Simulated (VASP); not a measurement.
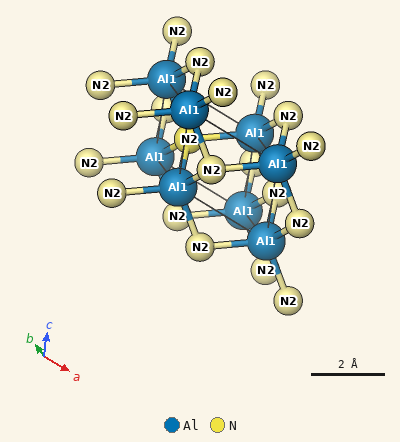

Figure 1. The structure (ball-and-stick view of the reduced cell, seen slightly off an axis; neighbours outside the cell are drawn fainter; atoms are numbered from 1 in the order of the input).

# AlN: band-structure calculation

AlN (I-4m2, 2 atoms in the cell), computed with DFT, r2SCAN, plane waves, PAW (VASP 6.6.1).

The structure derives from a Materials Project entry. The geometry comes from this level: r2SCAN (a point of a series of strains). It belongs to a series of runs on one base structure; here: biaxial_xy strain -3.0%.

INCAR:
```
ENCUT = 520.000000
SIGMA = 0.010000
EDIFF = 1.00e-07
ALGO = Normal
METAGGA = R2SCAN
PREC = Accurate
IBRION = -1
ISIF = 2
ISMEAR = 0
NBANDS = 11
NELM = 120
NSW = 0
LASPH = .TRUE.
LCHARG = .TRUE.
LELF = .TRUE.
LWAVE = .FALSE.
LREAL = .FALSE.
```

KPOINTS:
```
KPOINTS created by Atomic Simulation Environment
0
Gamma
10 10 10
0 0 0
```

KPOINTS_OPT:
```
special points
8
Reciprocal
0.0000000000 0.0000000000 0.0000000000 1
-0.5000000000 -0.5000000000 0.0000000000 1
-0.3750000000 -0.3750000000 0.2500000000 1
-0.3750000000 0.0000000000 0.3750000000 1
0.0000000000 0.0000000000 0.5000000000 1
-0.5000000000 -0.2500000000 0.2500000000 1
0.0833330000 0.0833330000 0.1666670000 1
0.0000000000 0.5000000000 0.5000000000 1
```

POSCAR:
```
Al N
 1.0000000000000000
     0.0000000000000000    2.1182377502000000    2.1848764830000000
     2.1182377502000000    0.0000000000000000    2.1848764830000000
     2.1182377502000000    2.1182377502000000    0.0000000000000000
 Al  N
   1   1
Cartesian
  0.0000000000000000  0.0000000000000000  0.0000000000000000
  3.1773566252999998  3.1773566252999998  3.2773147245000001
```

Run as:
```bash
mpirun -np 1 vasp_std
```

OSZICAR:
```
N       E                     dE             d eps       ncg     rms          rms(c)
DAV:   1     0.615749555241E+01    0.61575E+01   -0.40352E+03  2292   0.627E+02
DAV:   2    -0.226077987543E+02   -0.28765E+02   -0.27274E+02  2720   0.146E+02
DAV:   3    -0.235195480823E+02   -0.91175E+00   -0.91054E+00  2779   0.244E+01
DAV:   4    -0.235249714234E+02   -0.54233E-02   -0.54229E-02  2565   0.203E+00
DAV:   5    -0.235250428358E+02   -0.71412E-04   -0.71412E-04  2745   0.220E-01    0.926E+00
DAV:   6    -0.189981968689E+02    0.45268E+01   -0.86146E+00  2617   0.151E+01    0.382E+00
DAV:   7    -0.190992874587E+02   -0.10109E+00   -0.50815E-01  2622   0.486E+00    0.250E+00
DAV:   8    -0.191220585130E+02   -0.22771E-01   -0.44713E-02  2394   0.179E+00    0.699E-01
DAV:   9    -0.191202575859E+02    0.18009E-02   -0.75102E-03  2712   0.531E-01    0.151E-01
DAV:  10    -0.191204577593E+02   -0.20017E-03   -0.41195E-04  2553   0.152E-01    0.371E-02
DAV:  11    -0.191204462048E+02    0.11554E-04   -0.25592E-05  2736   0.314E-02    0.225E-02
DAV:  12    -0.191204330357E+02    0.13169E-04   -0.28304E-06  2484   0.126E-02    0.137E-02
DAV:  13    -0.191204385584E+02   -0.55226E-05   -0.17980E-07  2598   0.283E-03    0.189E-03
DAV:  14    -0.191204385347E+02    0.23688E-07   -0.55321E-09  1452   0.658E-04
   1 F= -.19120439E+02 E0= -.19120439E+02  d E =-.422800-138
       N       E                     dE             ncg
DAV:   1     0.111253691221E+04   -0.22005E+04      176
DAV:   2     0.886629174825E+03   -0.22591E+03      200
DAV:   3     0.879546083008E+03   -0.70831E+01      221
DAV:   4     0.879490158885E+03   -0.55924E-01      209
DAV:   5     0.879489254227E+03   -0.90466E-03      215
DAV:   6     0.879489236083E+03   -0.18144E-04      223
DAV:   7     0.879489235745E+03   -0.33801E-06      209
DAV:   8     0.879489235737E+03   -0.80918E-08      196
```

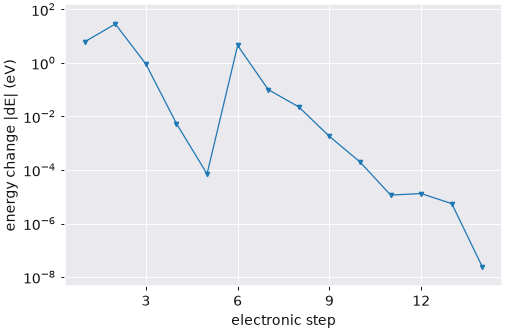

Figure 2. Convergence of the self-consistent field: energy change |dE| against the electronic step. It takes 14 electronic steps. The density is held fixed in the first few steps, and dE rises again when its update begins.

Parts of OUTCAR:
```
k-points           NKPTS =    102   k-points in BZ     NKDIM =    102   number of bands    NBANDS=     11

   NELECT =       8.0000    total number of electrons

   dimension x,y,z NGX =    24 NGY =   24 NGZ =   24
   dimension x,y,z NGXF=    48 NGYF=   48 NGZF=   48

  energy-cutoff  :      520.00
  volume of cell :       19.61
      direct lattice vectors                 reciprocal lattice vectors
     0.000000000  2.118237750  2.184876483    -0.236045269  0.236045269  0.228845888
     2.118237750  0.000000000  2.184876483     0.236045269 -0.236045269  0.228845888
     2.118237750  2.118237750  0.000000000     0.236045269  0.236045269 -0.228845888

 k-points in reciprocal lattice and weights: KPOINTS created by Atomic Simulation Env
   0.00000000  0.00000000  0.00000000       0.001
   0.10000000  0.00000000  0.00000000       0.008
   0.20000000  0.00000000  0.00000000       0.008
   0.30000000 -0.00000000  0.00000000       0.008
   0.40000000  0.00000000  0.00000000       0.008
   0.50000000  0.00000000  0.00000000       0.004
   0.10000000  0.10000000  0.00000000       0.002
   0.20000000  0.10000000  0.00000000       0.008
   0.30000000  0.10000000  0.00000000       0.008
   0.40000000  0.10000000  0.00000000       0.008
   0.50000000  0.10000000  0.00000000       0.008
  -0.40000000  0.10000000  0.00000000       0.008
  -0.30000000  0.10000000  0.00000000       0.008
  -0.20000000  0.10000000  0.00000000       0.008
  -0.10000000  0.10000000  0.00000000       0.004
   0.20000000  0.20000000  0.00000000       0.002
   0.30000000  0.20000000  0.00000000       0.008
   0.40000000  0.20000000  0.00000000       0.008
   0.50000000  0.20000000  0.00000000       0.008
  -0.40000000  0.20000000  0.00000000       0.008
  -0.30000000  0.20000000  0.00000000       0.008
  -0.20000000  0.20000000  0.00000000       0.004
   0.30000000  0.30000000  0.00000000       0.002
   0.40000000  0.30000000  0.00000000       0.008
   0.50000000  0.30000000  0.00000000       0.008
  -0.40000000  0.30000000  0.00000000       0.008
  -0.30000000  0.30000000  0.00000000       0.004
   0.40000000  0.40000000  0.00000000       0.002
   0.50000000  0.40000000  0.00000000       0.008
  -0.40000000  0.40000000  0.00000000       0.004
   0.50000000  0.50000000  0.00000000       0.001
   0.10000000  0.00000000  0.10000000       0.004
   0.20000000  0.00000000  0.10000000       0.016
   0.30000000 -0.00000000  0.10000000       0.016
   0.40000000  0.00000000  0.10000000       0.016
   0.50000000 -0.00000000  0.10000000       0.016
  -0.40000000 -0.00000000  0.10000000       0.016
  -0.30000000  0.00000000  0.10000000       0.016
  -0.20000000 -0.00000000  0.10000000       0.016
  -0.10000000 -0.00000000  0.10000000       0.008
   0.30000000  0.20000000  0.10000000       0.008
   0.40000000  0.20000000  0.10000000       0.016
   0.50000000  0.20000000  0.10000000       0.016
  -0.40000000  0.20000000  0.10000000       0.016
  -0.30000000  0.20000000  0.10000000       0.016
  -0.20000000  0.20000000  0.10000000       0.016
  -0.10000000  0.20000000  0.10000000       0.008
   0.40000000  0.30000000  0.10000000       0.008
   0.50000000  0.30000000  0.10000000       0.016
  -0.40000000  0.30000000  0.10000000       0.016
  -0.30000000  0.30000000  0.10000000       0.016
  -0.20000000  0.30000000  0.10000000       0.008
   0.50000000  0.40000000  0.10000000       0.008
  -0.40000000  0.40000000  0.10000000       0.016
  -0.30000000  0.40000000  0.10000000       0.008
  -0.40000000  0.50000000  0.10000000       0.004
   0.20000000  0.00000000  0.20000000       0.004
   0.30000000 -0.00000000  0.20000000       0.016
   0.40000000  0.00000000  0.20000000       0.016
   0.50000000  0.00000000  0.20000000       0.016
  -0.40000000  0.00000000  0.20000000       0.016
  -0.30000000 -0.00000000  0.20000000       0.016
  -0.20000000 -0.00000000  0.20000000       0.008
   0.30000000  0.10000000  0.20000000       0.008
   0.40000000  0.10000000  0.20000000       0.016
   0.50000000  0.10000000  0.20000000       0.016
  -0.40000000  0.10000000  0.20000000       0.008
   0.50000000  0.30000000  0.20000000       0.008
  -0.40000000  0.30000000  0.20000000       0.016
  -0.30000000  0.30000000  0.20000000       0.016
  -0.20000000  0.30000000  0.20000000       0.016
  -0.10000000  0.30000000  0.20000000       0.008
  -0.40000000  0.40000000  0.20000000       0.008
  -0.30000000  0.40000000  0.20000000       0.016
  -0.20000000  0.40000000  0.20000000       0.008
  -0.30000000  0.50000000  0.20000000       0.004
   0.30000000  0.00000000  0.30000000       0.004
   0.40000000  0.00000000  0.30000000       0.016
   0.50000000  0.00000000  0.30000000       0.016
  -0.40000000 -0.00000000  0.30000000       0.016
  -0.30000000  0.00000000  0.30000000       0.008
   0.40000000  0.10000000  0.30000000       0.008
   0.50000000  0.10000000  0.30000000       0.016
  -0.40000000  0.10000000  0.30000000       0.016
  -0.30000000  0.10000000  0.30000000       0.016
  -0.20000000  0.10000000  0.30000000       0.008
  -0.30000000  0.40000000  0.30000000       0.008
  -0.20000000  0.40000000  0.30000000       0.016
  -0.10000000  0.40000000  0.30000000       0.008
  -0.20000000  0.50000000  0.30000000       0.004
   0.40000000  0.00000000  0.40000000       0.004
   0.50000000  0.00000000  0.40000000       0.016
  -0.40000000  0.00000000  0.40000000       0.008
   0.50000000  0.10000000  0.40000000       0.008
  -0.40000000  0.10000000  0.40000000       0.016
  -0.30000000  0.10000000  0.40000000       0.008
  -0.40000000  0.20000000  0.40000000       0.008
  -0.30000000  0.20000000  0.40000000       0.008
  -0.10000000  0.50000000  0.40000000       0.004
   0.50000000  0.00000000  0.50000000       0.002
  -0.40000000  0.10000000  0.50000000       0.004
  -0.30000000  0.20000000  0.50000000       0.004

 E-fermi :   6.5124

 k-point     1 :       0.0000    0.0000    0.0000
  band No.  band energies     occupation
      1      -9.8270      2.00000
      2       6.1829      2.00000
      3       6.3262      2.00000
      4       6.3262      2.00000
      5      11.7450      0.00000
      6      20.4265      0.00000
      7      20.4265      0.00000
      8      20.4620      0.00000
      9      24.7183      0.00000
     10      25.8676      0.00000
     11      26.3628      0.00000

 k-point     2 :       0.1000    0.0000    0.0000
  band No.  band energies     occupation
      1      -9.6692      2.00000
      2       5.4679      2.00000
      3       6.1713      2.00000
      4       6.2838      2.00000
      5      12.3924      0.00000
      6      20.0246      0.00000
      7      20.5825      0.00000
      8      20.6020      0.00000
      9      23.5718      0.00000
     10      24.4705      0.00000
     11      26.4221      0.00000

 k-point     3 :       0.2000    0.0000    0.0000
  band No.  band energies     occupation
      1      -9.2204      2.00000
      2       3.7956      2.00000
      3       6.0098      2.00000
      4       6.1779      2.00000
      5      13.5549      0.00000
      6      19.1631      0.00000
      7      20.2619      0.00000
      8      20.5995      0.00000
      9      23.4263      0.00000
     10      23.7517      0.00000
     11      25.5834      0.00000

 k-point     4 :       0.3000   -0.0000    0.0000
  band No.  band energies     occupation
      1      -8.5698      2.00000
      2       2.0402      2.00000
      3       5.8277      2.00000
      4       6.0561      2.00000
      5      14.4435      0.00000
      6      18.3185      0.00000
      7      19.3820      0.00000
      8      19.8606      0.00000
      9      24.8232      0.00000
     10      24.8609      0.00000
     11      25.5966      0.00000

 k-point     5 :       0.4000    0.0000    0.0000
  band No.  band energies     occupation
      1      -7.9214      2.00000
      2       0.6639      2.00000
      3       5.6900      2.00000
      4       5.9640      2.00000
      5      14.8945      0.00000
      6      17.7474      0.00000
      7      18.6647      0.00000
      8      19.1802      0.00000
      9      25.9792      0.00000
     10      26.8813      0.00000
     11      27.2223      0.00000

 [... the levels of 96 k-points are left out ...]

 k-point   102 :      -0.3000    0.2000    0.5000
  band No.  band energies     occupation
      1      -6.8469      2.00000
      2       2.0842      2.00000
      3       3.0099      2.00000
      4       3.5528      2.00000
      5      12.5943      0.00000
      6      18.3721      0.00000
      7      19.6756      0.00000
      8      20.9121      0.00000
      9      25.4608      0.00000
     10      27.7229      0.00000
     11      34.0815      0.00000

  Total        1.9402363      1.9402363      1.3522757      0.0000000      0.0000000      0.0000000
  in kB      158.5473232    158.5473232    110.5018484      0.0000000      0.0000000      0.0000000
  external PRESSURE =     142.5321649 kB  Pullay stress =       0.0000000 kB

 POSITION                                       TOTAL-FORCE (eV/Angst)
 -----------------------------------------------------------------------------------
      0.00000      0.00000      0.00000        -0.000000     -0.000000      0.000000
      3.17736      3.17736      3.27731         0.000000      0.000000     -0.000000
 -----------------------------------------------------------------------------------
    total drift:                                0.000000      0.000000      0.000001

  FREE ENERGIE OF THE ION-ELECTRON SYSTEM (eV)
  ---------------------------------------------------
  free  energy   TOTEN  =       -19.1204385347 eV

  energy  without entropy=      -19.1204385347  energy(sigma->0) =      -19.12043853
```

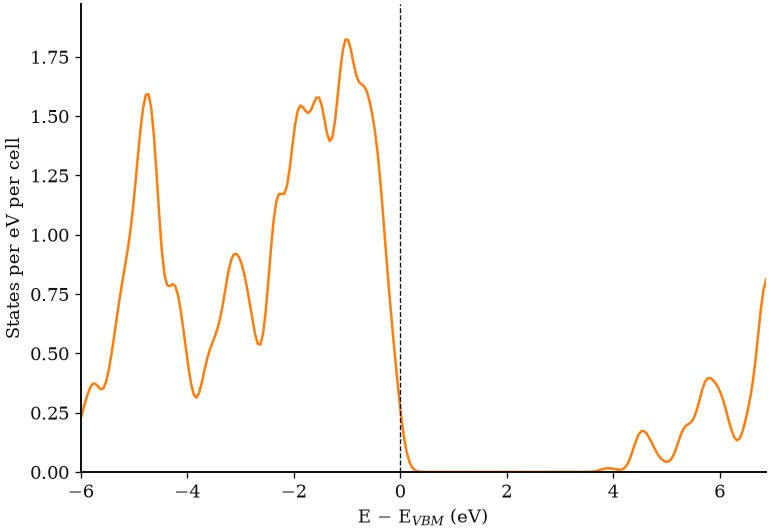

Figure 3. Density of states (the curve is built from the levels of the k mesh with Gaussians 0.3 eV wide, which also blur the band edges), with energies from the valence-band top. There is a gap of 3.87 eV on the k-point mesh. Small ripples come from the finite k-point mesh.

Results in brief:

```json
{"quantity": "outcome", "value": "converged"}
{"quantity": "space group (tolerance 0.01 Å)", "value": "I-4m2 (119)"}
{"quantity": "electrons treated", "value": "8"}
{"quantity": "free energy", "value": "−19.1204 eV"}
{"quantity": "Fermi energy", "value": "6.512 eV"}
{"quantity": "band gap", "value": "3.87 eV"}
{"quantity": "pressure", "value": "14.25 GPa"}
{"quantity": "largest force (length of the vector)", "value": "under 0.001 eV/Å"}
{"quantity": "hardware", "value": "1 CPU thread, shared host"}
{"quantity": "wall time", "value": "56 s"}
{"quantity": "peak memory", "value": "0.16 GiB"}
```

Remarks:

The cell is under a pressure of 14.3 GPa at this level, so it is not at its volume of zero pressure.

Hardware: one MPI rank of Intel Xeon Platinum 8488C. The machine was shared with other jobs.
